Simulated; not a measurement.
The structure in question:

```cif
data_structure
_symmetry_space_group_name_H-M 'P m -3 m'
_symmetry_Int_Tables_number 221
_cell_length_a 2.9850
_cell_length_b 2.9850
_cell_length_c 2.9850
_cell_angle_alpha 90.000
_cell_angle_beta 90.000
_cell_angle_gamma 90.000
_cell_volume 26.60
loop_
_atom_site_label
_atom_site_type_symbol
_atom_site_symmetry_multiplicity
_atom_site_Wyckoff_symbol
_atom_site_fract_x
_atom_site_fract_y
_atom_site_fract_z
_atom_site_occupancy
V1 V 1 b 0.50000 0.50000 0.50000 1
Ru1 Ru 1 a 0.00000 0.00000 0.00000 1
```

**Describe what this structure looks like.**

The solid is VRu. It belongs to space group Pm-3m (No. 221) and has a primitive cubic lattice. This arrangement goes by the name caesium chloride (CsCl, B2) type. The cell has 2 atoms, namely 1 V, 1 Ru. V bonds to eight Ru in a cubic arrangement at 2.59 Å. Ru bonds to eight V in a cubic arrangement at 2.59 Å. Some metal-metal contacts may not be counted. The bonds build a three-dimensional framework.

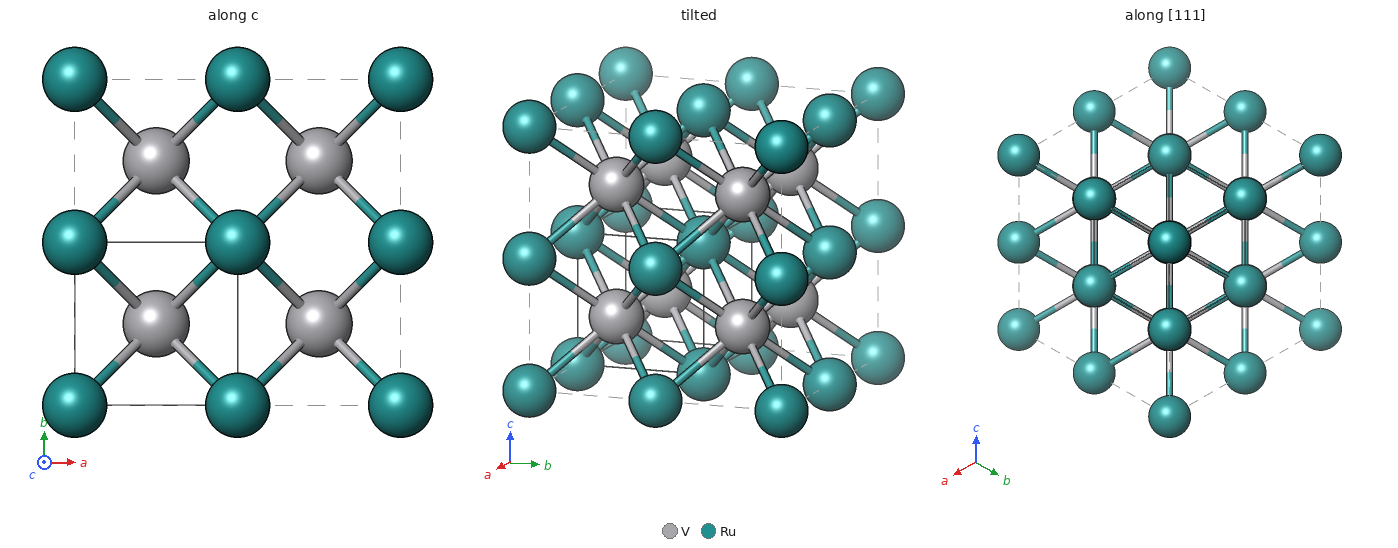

Ball-and-stick representation of a periodic structure, projected along the c axis, slightly off an axis and along [111]. The drawing covers 2×2×2 cells, and the solid lines enclose one conventional unit cell.

Where the cell comes from: a structure as deposited in the Crystallography Open Database, scaled to 99.5 % of the listed volume. No relaxation was applied. It was run through an electronic-structure code as a DFT input.

At this level of theory the cell isn't at rest (stretched, at -10 GPa), so its distances can differ from those at equilibrium, the more so the softer the solid.

Time and hardware: the run behind this (2 atoms in its input) needed 49 s (wall time) on 2 threads (processor not recorded). The program was a development build.
